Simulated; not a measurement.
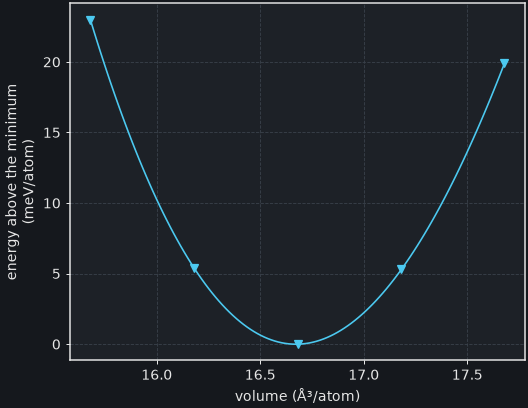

The figure shows the energy above the minimum against volume for Ti, space group Fm-3m (No. 225).

Starting cell:
```cif
data_structure
_symmetry_space_group_name_H-M 'P 1'
_symmetry_Int_Tables_number 1
_cell_length_a 2.8679
_cell_length_b 2.8679
_cell_length_c 2.8679
_cell_angle_alpha 60.000
_cell_angle_beta 60.000
_cell_angle_gamma 60.000
_cell_volume 16.68
loop_
_atom_site_label
_atom_site_type_symbol
_atom_site_fract_x
_atom_site_fract_y
_atom_site_fract_z
_atom_site_occupancy
Ti1 Ti 0.00000 0.00000 0.00000 1
```

Calculation: third-order Birch-Murnaghan fit to density functional energies at scaled volumes of the given relaxed cell, shape and atoms relaxed at each volume (as far as symmetry leaves them free); energies count from the fitted minimum; plane waves with PAW datasets, Γ-centred k mesh. Level: PBEsol, no spin polarisation.

wave cutoff 420 eV; k mesh 18×18×18; occupations Gaussian; smearing width 0.1 eV.

From this curve and the settings, what does the calculation give for the pressure at the same points?

The pressure falls from 7.83 GPa at volume 15.679 Å³/atom to −6.03 GPa at 17.680 Å³/atom, and changes sign near 16.68 Å³/atom.

```csv
volume (Å³/atom),pressure (GPa)
15.679,7.83
16.179,3.66
16.680,0.00
17.180,-3.21
17.680,-6.03
```

Wall times, where recorded: PBEsol single point (4 runs), 1.4 to 1.5 s each on one thread of Arm Neoverse V2; PBEsol cell relaxation, 25 s on one thread of Intel Xeon at 2.5 GHz (Skylake/Cascade Lake). Each time covers all that its run computed. The hosts were shared with other jobs. The program was a development build.
